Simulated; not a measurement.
TiPd: several calculations on one system

### Vibrations

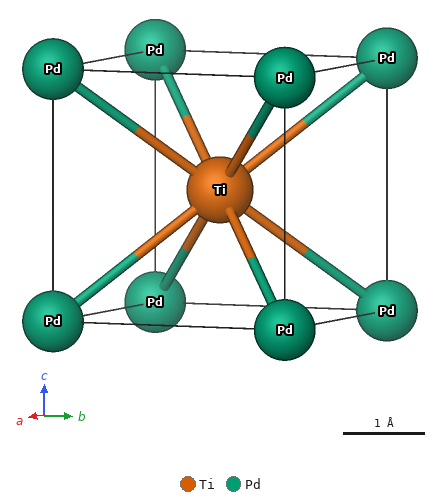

Lattice vibrations of a crystal of TiPd, space group Pm-3m (No. 221), at the zone centre. Style: ball-and-stick. Shown: the cell of the calculation, from a free direction.

The calculation used DFT PBEsol, scalar-relativistic, plane waves, PAW. (plane-wave cutoff 420 eV; k-point mesh 14 × 14 × 14; occupations fermi dirac; smearing width 0.15 eV; no spin polarisation)

The frequencies depend somewhat on the k-mesh and the smearing.

Q: List the optical modes.

A: The calculation's cell holds 2 atoms, so there are 3 optical modes, in 1 level. The optical modes span T₁u. No level is unstable.

| level | symmetry | frequency (cm⁻¹) | activity |
| --- | --- | --- | --- |
| 1 | T₁u | 170 | infrared-active |

The crystal is a metal, so free carriers screen the infrared response.

The displacement patterns (one member of each degenerate set):

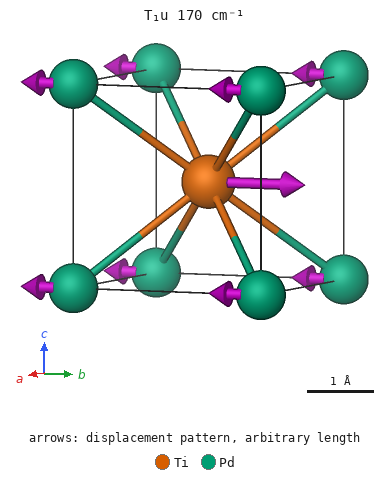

### Vibrations

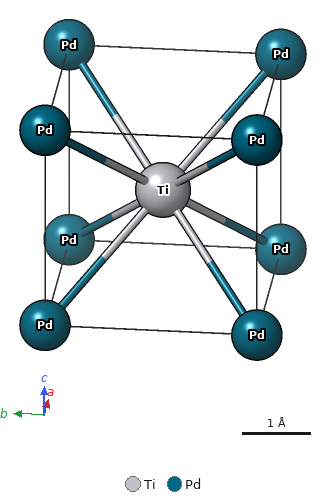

Normal modes of crystalline TiPd at 1.02 times its rest volume, at the zone centre. A ball-and-stick model of the cell of the calculation, seen from a free direction.

The calculation used an electronic-structure code, DFT PBEsol, scalar-relativistic, plane waves, PAW.

The input:
```yaml
crystal:
  lattice:
    - [3.1561342086, 0.0, 0.0]
    - [0.0, 3.1561342086, 0.0]
    - [0.0, 0.0, 3.1561342086]
  atoms:
    - { symbol: Ti, position: [0.5, 0.5, 0.5] }
    - { symbol: Pd, position: [0.0, 0.0, 0.0] }
basis:
  ecutwfc: 420
kpoints:
  mp_grid: { grid: [14, 14, 14] }
hamiltonian:
  xc: pbesol
scf:
  occupations: { method: fermi_dirac, width: 0.15 }
output:
  eigenvalues: true
phonons:
  method: dfpt
  eigenvectors: true
```

Run as
```bash
dft run input.yaml --threads 1 --pin off --max-ram 3072MiB --backend cpu --events-out ev --progress --plain --runs-dir out
```

The frequencies depend somewhat on the k-mesh and the smearing.

**Which optical modes does it have, at what frequencies, and is it stable there?**

The calculation's cell holds 2 atoms, so there are 3 optical modes, in 1 level. The optical modes span T₁u. No level is unstable.

```tsv
level	symmetry	frequency (cm⁻¹)	activity
1	T₁u	160	infrared-active
```

The crystal is a metal, so free carriers screen the infrared response.

The modes drawn as arrows (one member of each degenerate set):

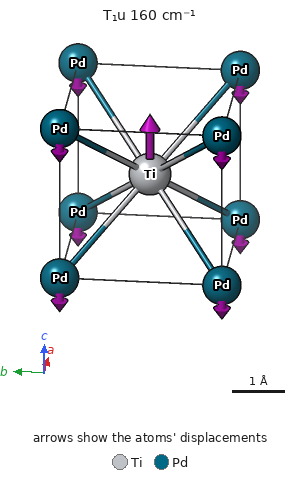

### One mode

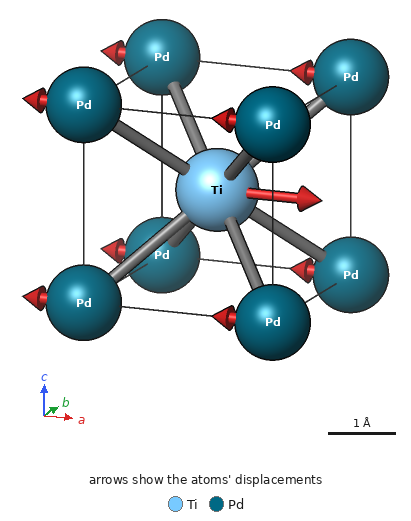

One vibrational mode of crystalline TiPd relaxed at 8 GPa at the zone centre. Displacements are drawn as red arrows; their common scale and sign are arbitrary. The picture is a ball-and-stick view of the cell of the calculation, seen slightly off an axis.

Level of theory: DFT PBEsol, scalar-relativistic, plane waves, PAW. Settings: plane-wave cutoff 420 eV; k-point mesh 14 × 14 × 14; occupations fermi dirac; smearing width 0.15 eV; target pressure 8 GPa; no spin polarisation.

The frequencies depend somewhat on the k-mesh and the smearing.

**Describe the mode and give its frequency.**

This is the T₁u mode (triply degenerate; one member of the set is drawn) at 23.8 meV, the only optical level, infrared-active by symmetry. The Ti sublattice moves against the Pd sublattice, along a; the kinetic energy is shared as Ti 69 %, Pd 31 %. The crystal is a metal, so free carriers screen the infrared response.

### One mode

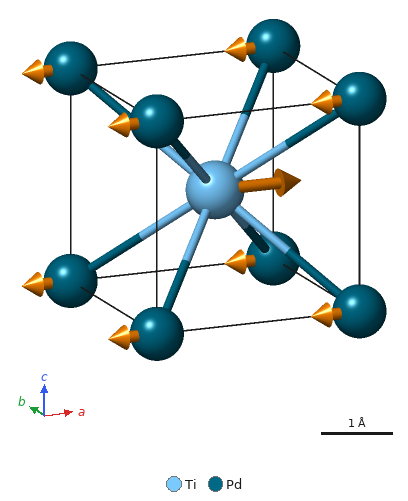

One vibrational mode of crystalline TiPd at 0.98 times its rest volume at the zone centre. The orange arrows are the displacements of the atoms (eigenvector over the root of the mass), of arbitrary overall length and sign. A ball-and-stick model of the cell of the calculation, seen slightly off an axis.

These are results of DFT PBEsol, scalar-relativistic, plane waves, PAW, not measurements.

Input
```yaml
crystal:
  lattice:
    - [3.1143261838, 0.0, 0.0]
    - [0.0, 3.1143261838, 0.0]
    - [0.0, 0.0, 3.1143261838]
  atoms:
    - { symbol: Ti, position: [0.5, 0.5, 0.5] }
    - { symbol: Pd, position: [0.0, 0.0, 0.0] }
basis:
  ecutwfc: 420
kpoints:
  mp_grid: { grid: [14, 14, 14] }
hamiltonian:
  xc: pbesol
scf:
  occupations: { method: fermi_dirac, width: 0.15 }
output:
  eigenvalues: true
phonons:
  method: dfpt
  eigenvectors: true
```

Command:
```bash
dft run input.yaml --threads 1 --pin off --max-ram 3072MiB --backend cpu --events-out ev --progress --plain --runs-dir out
```

The frequencies depend somewhat on the k-mesh and the smearing.

> Give the symmetry, activity and frequency of this mode.

This is the T₁u mode (triply degenerate; one member of the set is drawn) at 180 cm⁻¹, the only optical level, infrared-active by symmetry. The Ti sublattice moves against the Pd sublattice, along a; the kinetic energy is shared as Ti 69 %, Pd 31 %. The crystal is a metal, so free carriers screen the infrared response.

Cost: 4 timed runs behind this (PBEsol phonon) took 40 to 48 s of wall time each, on one thread of Arm Neoverse V2. The hosts were shared, so the times are rough. The program was a development build.
